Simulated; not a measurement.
**Run report: AlN, geometry relaxation**

- system: AlN (Fm-3m, 2 atoms in the cell)
- method: DFT r2SCAN, scalar-relativistic, plane waves, PAW, no spin polarisation

The structure derives from a Materials Project entry.

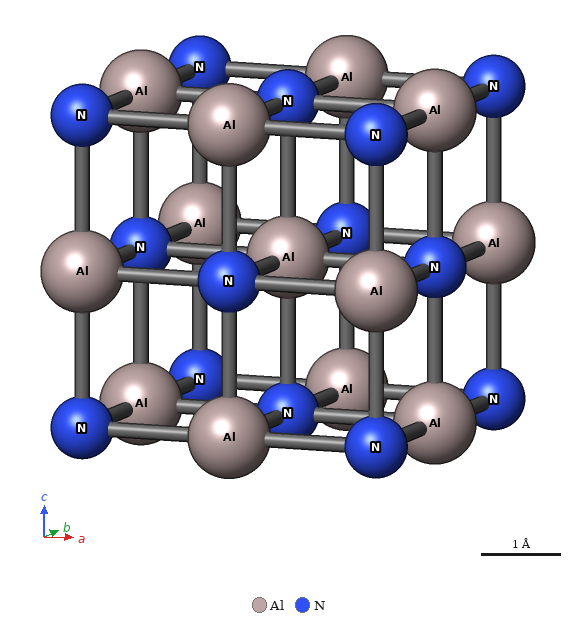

*The input geometry (ball-and-stick view of the cell 4 times as large as that of the calculation, set on its symmetry axes, seen slightly off an axis).*

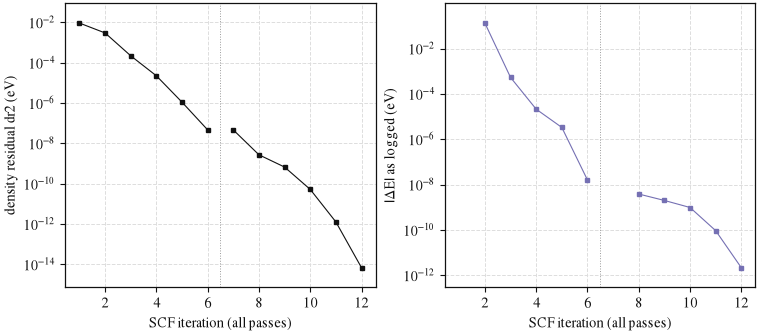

*Convergence of the self-consistent field: density residual dr2 and size of the energy change against the SCF iteration. The dotted lines part the SCF passes of the relaxation: geometry steps, rejected trials and re-solves on a re-selected basis.*

The passes take 6 and 6 iterations.

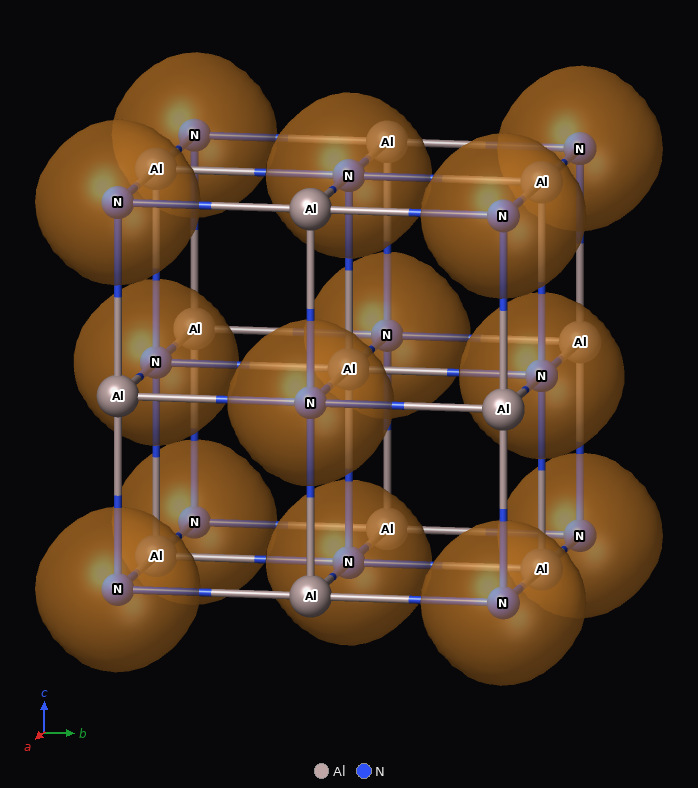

*Isosurface of the valence pseudo-density at 0.8 e/Å³ (orange), seen slightly off an axis. Sticks mark near contacts. The outline is the cell set on symmetry axes.*

At this value the density breaks into separate islands; it holds about 50 % of the electrons treated as valence. It is pinched off along the Al–N (2.02 Å) contacts. On the grid the lowest density along these lines, outside the cores, is 0.44 e/Å³ (Al–N, 2.02 Å). The plotted fields are those of the smooth pseudo-waves, so they aren't physical inside the PAW spheres.

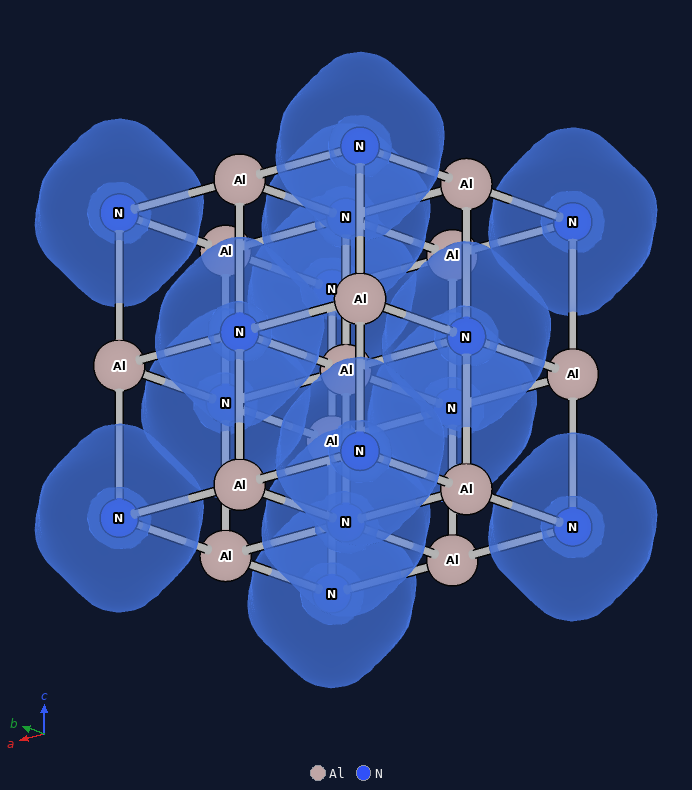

*Isosurface of the electron localisation function at 0.6 (blue), seen at an oblique angle. Core shells and regions of very low density are left out. Sticks mark near contacts. The outline is the cell set on symmetry axes.*

Values along some short contacts: Al–N (2.02 Å): the ELF is about 0.80 at the midpoint.

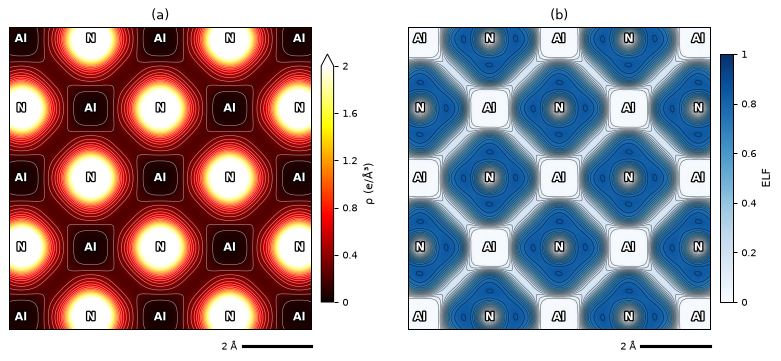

*(a) valence electron density; (b) ELF on the (010) plane of the conventional cell.*

Al–N (2.02 Å): ρ at the midpoint is about 0.53 e/Å³; the ELF is about 0.80 at the midpoint. Away from the nuclei the density in this plane falls to 0.2 e/Å³ at its lowest.

The input and output of the run follow.

Input
```yaml
crystal:
  lattice:
    - [0.0, 2.0188685229, 2.0188685229]
    - [2.0188685229, 0.0, 2.0188685229]
    - [2.0188685229, 2.0188685229, 0.0]
  atoms:
    - { symbol: Al, position: [0.5, 0.5, 0.5] }
    - { symbol: "N", position: [0.0, 0.0, 0.0] }
basis:
  ecutwfc: 500
kpoints:
  mp_grid: { grid: [10, 10, 10] }
hamiltonian:
  xc: r2scan
scf:
  occupations: { method: fixed }
output:
  forces: true
  stress: true
  eigenvalues: true
  write_density: true
  write_potential: true
  elf: true
  volumetric_format: npy
relax:
  adjacent_minimum: "off"
  f_tol: 0.001
  max_steps: 60
  cell: { stress_tol: 0.01 }
```

Command:
```bash
dft run input.yaml --threads 1 --pin off --max-ram 2560MiB --backend cpu --events-out ev --progress --plain --runs-dir out
```

The program's output
```
Engine: dft, x86_64-unknown-linux-gnu
Pseudopotentials: kind: paw
Pseudopotential: Al, paw, valence charge 3, recommended cutoff 500 eV (meta_gga), Al.paw
Pseudopotential: N, paw, valence charge 5, recommended cutoff 500 eV (meta_gga), N.paw
Functional definition: r2SCAN
  parameter k0 = 0.174
  parameter k1 = 0.065
  parameter a1 = 4.9479
  exchange = r2scan_x(k0 = k0, k1 = k1, a1 = a1)
  correlation = r2scan_c
Crystal: 2 atoms, lattice volume = 16.457 Å³
Basis set: ecut = 500 eV, 411 PW (Γ), exchange–correlation on 96×96×96 points (64 copies of the dense FFT grid, shifted against one another)
Bands: 8, of which v1, the nominal top of the filled ones, is band 4 counted from 1 (3 counted from 0)
Symmetry: 48 space group operations
Space group: Fm-3m (ITA 225), of the structure as read, at distance tolerance 2.5e-5 Å
k-points: 47 of 1000
Non-local potential: Al, projectors of the file, l = 0: 2, l = 1: 2, l = 2: 1
Non-local potential: N, projectors of the file, l = 0: 2, l = 1: 2, l = 2: 1
PAW form: soft (Blöchl's): semilocal exchange-correlation on the pseudo side does not see the compensation charge
PAW frozen core: Al, regenerated for the run's functional (the file was generated under x = pbe(κ = 0.804, μ = 0.2195149727645171), c = pbe(β = 0.06672455060314922))
PAW frozen core: N, regenerated for the run's functional (the file was generated under x = pbe(κ = 0.804, μ = 0.2195149727645171), c = pbe(β = 0.06672455060314922))
PAW one-centre angular grid: Al, 302 points (default); XC on 160 Gauss nodes
PAW one-centre angular grid: N, 302 points (default); XC on 160 Gauss nodes
Initial density: superposition of atomic densities (neutral atoms: chi_scale 0, normalization atom), corrected by the library's trained network
Initial wavefunctions: pseudopotential atomic-orbital guess
Functional: x = r2scan, c = r2scan; τ floored in thin density (d = 2e-4 eV/Å³)
SCF iter   1: F=—  HF=-928.014741 eV  |F-HF|=—  |Δ(HF+E_count)|=         —  Δρ=7.47e-3  dr2=9.28e-3  dr2_τ=1.68e-1  ethr=1.77e-3  ⟨swp⟩=4.2  Hψ=2274  notcnv=0  defer=71
preconditioner: auto → none  [insulator: Δε(μ)=5.490 eV  Ē_g=18.144 eV  n_scr=0 (ndim 8)  ℏωp=25.9 eV  f_vac=0.000  ε∞_Penn≈3.0]
SCF iter   2: F=—  HF=-928.148063 eV  |F-HF|=—  |Δ(HF+E_count)|=   1.33e-1  Δρ=5.46e-3  dr2=3.00e-3  dr2_τ=9.68e-5  ethr=1.16e-4  ⟨swp⟩=2.9  Hψ=1093  notcnv=0  defer=85
SCF iter   3: F=—  HF=-928.148597 eV  |F-HF|=—  |Δ(HF+E_count)|=   5.34e-4  Δρ=1.13e-3  dr2=2.21e-4  dr2_τ=9.23e-6  ethr=3.75e-5  ⟨swp⟩=2.5  Hψ=671  notcnv=0  defer=88
SCF iter   4: F=—  HF=-928.148618 eV  |F-HF|=—  |Δ(HF+E_count)|=   2.12e-5  Δρ=3.53e-4  dr2=2.25e-5  dr2_τ=2.81e-6  ethr=2.76e-6  ⟨swp⟩=2.1  Hψ=664  notcnv=0  defer=89
SCF iter   5: F=—  HF=-928.148615 eV  |F-HF|=—  |Δ(HF+E_count)|=   3.32e-6  Δρ=7.91e-5  dr2=1.11e-6  dr2_τ=2.23e-8  ethr=2.81e-7  ⟨swp⟩=2.4  Hψ=548  notcnv=0  defer=25
SCF iter   6: F=-928.148615 eV  HF=-928.148615 eV  |F-HF|=1.86e-8  |Δ(HF+E_count)|=   1.60e-8  Δρ=1.64e-5  dr2=4.69e-8  dr2_τ=5.69e-10  ethr=1.25e-9  ⟨swp⟩=7.4  Hψ=2711  notcnv=0
SCF 1 converged in 6 iterations: F = -928.148615 eV  dr2 = 4.69e-8
  greatest PAW one-centre occupation: 0.792 electrons in one spin orbital (limit 2), on the N atom at site 1 (counted from 0), in its partial waves of l = 0
relax step   1: F+E_penalty+E_count = -928.14861514 eV  Δ(F+E_penalty+E_count) = +0.000e0 eV  max|allowed force component| = 9.368e-31 eV/Å  Δτ_max = 0.0000 Å  P = -0.001 GPa  Ω = 16.457 Å³  (6 SCF iters, dr2 threshold 1.00e-7 eV, accepted)
Initial density: handed on by an earlier stage of this run
Initial wavefunctions: pseudopotential atomic-orbital guess (no wavefunctions were taken with the density)
iter 1 solved again at ethr=6.29e-9 eV; its pass at ethr=3.10e-3 eV (dr2=5.03e-7 eV) is discarded
SCF iter   1: F=—  HF=-928.148615 eV  |F-HF|=—  |Δ(HF+E_count)|=         —  Δρ=1.63e-5  dr2=4.67e-8  dr2_τ=5.64e-10  ethr=6.29e-9  ⟨swp⟩=3.0  Hψ=3432  notcnv=0  defer=75
preconditioner: auto → none  [insulator: Δε(μ)=5.522 eV  Ē_g=18.131 eV  n_scr=0 (ndim 8)  ℏωp=25.9 eV  f_vac=0.000  ε∞_Penn≈3.0]
SCF iter   2: F=—  HF=-928.148615 eV  |F-HF|=—  |Δ(HF+E_count)|=   3.84e-9  Δρ=6.10e-6  dr2=2.73e-9  dr2_τ=1.62e-9  ethr=5.84e-10  ⟨swp⟩=2.5  Hψ=542  notcnv=0  defer=76
SCF iter   3: F=—  HF=-928.148615 eV  |F-HF|=—  |Δ(HF+E_count)|=   2.00e-9  Δρ=2.68e-6  dr2=6.72e-10  dr2_τ=4.48e-11  ethr=3.41e-11  ⟨swp⟩=2.0  Hψ=563  notcnv=0  defer=76
SCF iter   4: F=—  HF=-928.148615 eV  |F-HF|=—  |Δ(HF+E_count)|=  9.78e-10  Δρ=8.10e-7  dr2=5.25e-11  dr2_τ=3.10e-12  ethr=8.39e-12  ⟨swp⟩=2.6  Hψ=557  notcnv=0  defer=76
SCF iter   5: F=—  HF=-928.148615 eV  |F-HF|=—  |Δ(HF+E_count)|=  9.30e-11  Δρ=1.30e-7  dr2=1.28e-12  dr2_τ=7.79e-14  ethr=6.56e-13 (applied; sched 1.00e-12)  ⟨swp⟩=2.3  Hψ=548  notcnv=0  defer=76
SCF iter   6: F=-928.148615 eV  HF=-928.148615 eV  |F-HF|=2.27e-13  |Δ(HF+E_count)|=  2.16e-12  Δρ=9.18e-9  dr2=6.87e-15  dr2_τ=4.27e-16  ethr=1.00e-12  ⟨swp⟩=7.4  Hψ=2104  notcnv=0
SCF 2 converged in 6 iterations: F = -928.148615 eV  dr2 = 6.87e-15
relax step   2: F+E_penalty+E_count = -928.14861516 eV  Δ(F+E_penalty+E_count) = -1.786e-8 eV  max|allowed force component| = 7.642e-31 eV/Å  Δτ_max = 0.0000 Å  P = -0.000 GPa  Ω = 16.457 Å³  stress off target by 4.43e-4 GPa  SCF on the basis re-selected at this cell (its energy is not comparable with the rows above)  (6 SCF iters)
basis re-selected at this cell: Δ(F+E_penalty+E_count) = -1.786e-8 eV, ΔP = +0.001 GPa vs the last step (what re-selecting the basis moved, of the pressure what is left beyond the Pulay correction that the steps carried, after the strain that the cell walked since its last selection, with what the two solves' SCF thresholds leave and, on support functions, any second-order correction that the steps lacked; it is no measure of the basis error at this ecutwfc). This SCF's stress stands 4.43e-4 GPa from its target on what of the cell is left free (relax.cell.stress_tol is 1.00e-2 GPa) and its largest allowed force component is 7.64e-31 eV/Å (relax.f_tol is 1.00e-3 eV/Å): within both
SCF converged after 6 iterations
Free energy (F): -928.148615 eV
Harris-Foulkes:  -928.148615 eV  (|F-HF|=2.27e-13)
Internal energy: -928.148615 eV  (E = F + TS)
E sigma→0 (E₀):  -928.148615 eV
Fermi energy:    11.096316 eV
--- Per-component energies (eV) ---
  E_band       = 35.442790
  E_kinetic    = 164.346003
  E_local      = -169.595893  (includes V_loc(G=0)·N_el)
  E_nonlocal   = 53.057920
  E_hartree    = 62.830462
  E_xc         = -100.278956
  E_vxc        = -121.240612  (∫ρ·V_xc dr)
  E_paw        = -602.160069  (= ΣΔE_a)
  E_vpaw       = -23.244494  (= ΣTr[D̂ρ^β])
  E_aug_tail   = 0.000018  (compensation charges beyond the density's cutoff)
  E_vtau       = 6.458925  (kinetic-family band-sum trace: ∫τ·v_τ [+ j·A + Jᵃ·Aᵃ] dr)
  E_ewald      = -336.258428
  E_core_change = -0.089673  (= ΣΔE_core)
  E_smearing   = -0.000000  (= −TS)
  E_closure    = 0.000000  (closes the sum)
  Σ components = -928.148615   (vs F -928.148615, Δ=0.00e0)
--- Forces (eV/Å), atoms counted from 1 ---
  atom   1  Al     0.00000000    -0.00000000    -0.00000000
  atom   2  N     -0.00000000     0.00000000     0.00000000
  max |Σ_I F_I| component: 4.52e-31 eV/Å
--- Stress (GPa, compression-positive) ---
       -0.000443      -0.000000      -0.000000
        0.000000      -0.000443      -0.000000
        0.000000       0.000000      -0.000443
  P = ⅓ Tr σ = -0.0004 GPa (-0.004 kbar)
--- Band table (eV; the first three rows and the last of 47) ---
  k-point 0: bands = ["-7.3322", "11.0963", "11.0963", "11.0963", "17.6262", "24.0307", "24.0307", "24.0307"]
  k-point 1: bands = ["-7.1234", "10.0640", "10.9658", "10.9658", "18.2611", "23.2123", "24.3557", "24.3557"]
  k-point 2: bands = ["-6.5178", "7.8621", "10.6487", "10.6487", "18.9031", "22.8434", "24.6317", "24.6317"]
  k-point 46: bands = ["-2.9773", "4.6563", "5.9564", "7.2315", "19.6631", "21.2546", "24.1721", "25.0826"]
--- Relaxed structure (1 steps of the walk, 1 accepted, 1 SCFs on fresh bases) ---
  F+E_penalty+E_count = -928.14861516 eV   max|allowed force component| = 7.642e-31 eV/Å   (the final SCF, on the basis selected at the relaxed cell)
  cell:  # Å, volume = 16.4571 Å³
    - [0.0, 2.0188685229, 2.0188685229]
    - [2.0188685229, 0.0, 2.0188685229]
    - [2.0188685229, 2.0188685229, 0.0]
  atoms:
    - { symbol: Al, position: [0.5, 0.5, 0.5] }
    - { symbol: N, position: [0.0, 0.0, 0.0] }
```

Trajectory as extended XYZ (Å, eV, eV/Å), 2 frames, from step=1 to step=2
```
2
Lattice="0.0000 2.0189 2.0189 2.0189 0.0000 2.0189 2.0189 2.0189 0.0000" Properties=species:S:1:pos:R:3:forces:R:3 step=1 energy=-928.14861 pressure_GPa=-0.00
Al    2.0189    2.0189    2.0189    0.0000   0.0000   0.0000
N     0.0000    0.0000    0.0000    0.0000   0.0000   0.0000
2
Lattice="0.0000 2.0189 2.0189 2.0189 0.0000 2.0189 2.0189 2.0189 0.0000" Properties=species:S:1:pos:R:3:forces:R:3 step=2 energy=-928.14861 pressure_GPa=-0.00
Al    2.0189    2.0189    2.0189    0.0000   0.0000   0.0000
N     0.0000    0.0000    0.0000    0.0000   0.0000   0.0000
```

Key numbers

```json
{"quantity": "outcome", "value": "converged"}
{"quantity": "space group (tolerance 0.01 Å)", "value": "Fm-3m (225)"}
{"quantity": "electrons treated", "value": "8"}
{"quantity": "free energy", "value": "−928.1486 eV"}
{"quantity": "Fermi energy", "value": "11.096 eV"}
{"quantity": "gap on the k-point mesh", "value": "5.52 eV"}
{"quantity": "pressure", "value": "0.00 GPa"}
{"quantity": "final volume", "value": "16.46 Å³"}
{"quantity": "largest force (length of the vector) at the end", "value": "under 0.001 eV/Å"}
{"quantity": "final cell", "value": "a = 2.855 Å, b = 2.855 Å, c = 2.855 Å, α = 60.00°, β = 60.00°, γ = 60.00°"}
{"quantity": "hardware", "value": "1 thread of AMD EPYC (Zen 3), 189 GiB of memory available, shared host"}
{"quantity": "wall time", "value": "9.1 s"}
{"quantity": "peak memory", "value": "0.36 GiB"}
```
